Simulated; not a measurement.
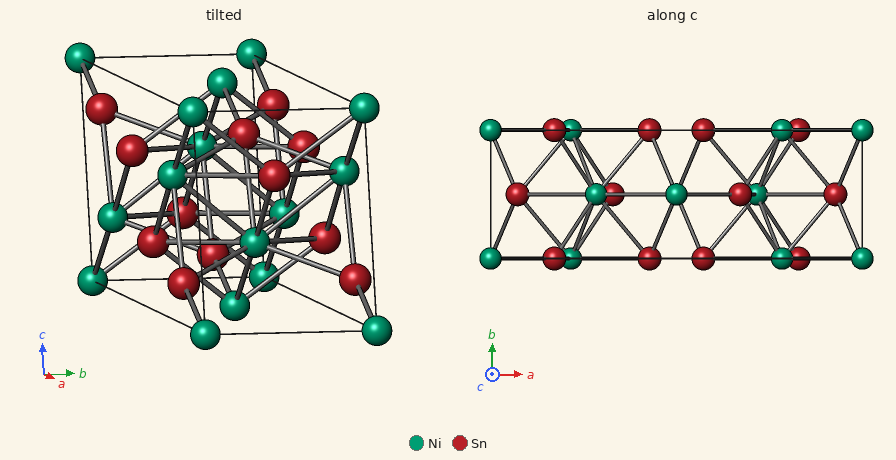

Structure drawing (ball-and-stick), viewed slightly off an axis and along the c axis. The frame is the conventional unit cell; atoms at its boundary are shown with their periodic copies. Cell: a = 12.31 Å, b = 4.10 Å, c = 5.27 Å, α = 90.00°, β = 105.17°, γ = 90.00°.

The structure comes from a structure as deposited in the Crystallography Open Database. Earlier steps of the study may have refined or changed the cell and positions. It went into a calculation with the program.

**Describe the crystal.**

The material is Ni3Sn4. It is base-centred monoclinic, space group C2/m (No. 12). The cell comprises 2 formula units: 6 Ni, 8 Sn. Each Sn atom is coordinated by five Ni at about 2.6 to 2.8 Å. Ni takes two kinds of site: 2a with six Sn and two Ni in a distorted cubic arrangement (about 2.6 Å to Sn, 2.8 Å to Ni); 4i with seven Sn and three Ni (about 2.7 to 2.8 Å to Sn, 2.7 to 2.8 Å to Ni). Not all metal-metal contacts are counted. The bonds build a three-dimensional framework.

Run with DFT PBE, scalar-relativistic, plane waves, PAW and these settings: wavefunction cutoff 420 eV, k-points about 0.16 Å⁻¹ apart, Gaussian smearing of 0.1 eV, no spin polarisation (a spin-restricted run, not always the ground state).

**Does it come out as a metal, or with a gap?**

A metal: bands cross the Fermi level.

**Give the Bader charge of each element.**

Ni -0.42 to -0.37 e; Sn +0.29 e.

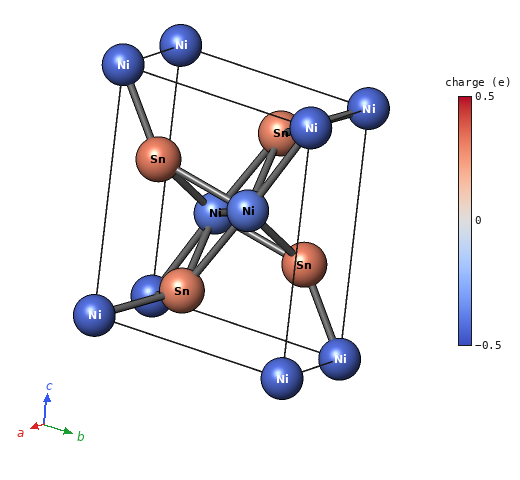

The atoms coloured by those charges. The run's cell of 7 atoms is drawn in a reduced setting, so axes and origin can differ from the first picture.

**Are forces and stress small enough to call this relaxed?**

Yes. The largest force is 0.01 eV/Å. The pressure is 0.0 GPa, close to zero.

Run time: a run of the PBE single point behind this (7 atoms in its input) took 2 min of wall time on 4 threads of Arm Neoverse V2, with a peak memory of 2.4 GiB. Command: `dft run input.yaml --threads 4 --pin off --max-ram 8192MiB --backend cpu --events-out ev --progress --plain --runs-dir out`. The host was shared, so the time is rough. The program was a development build.
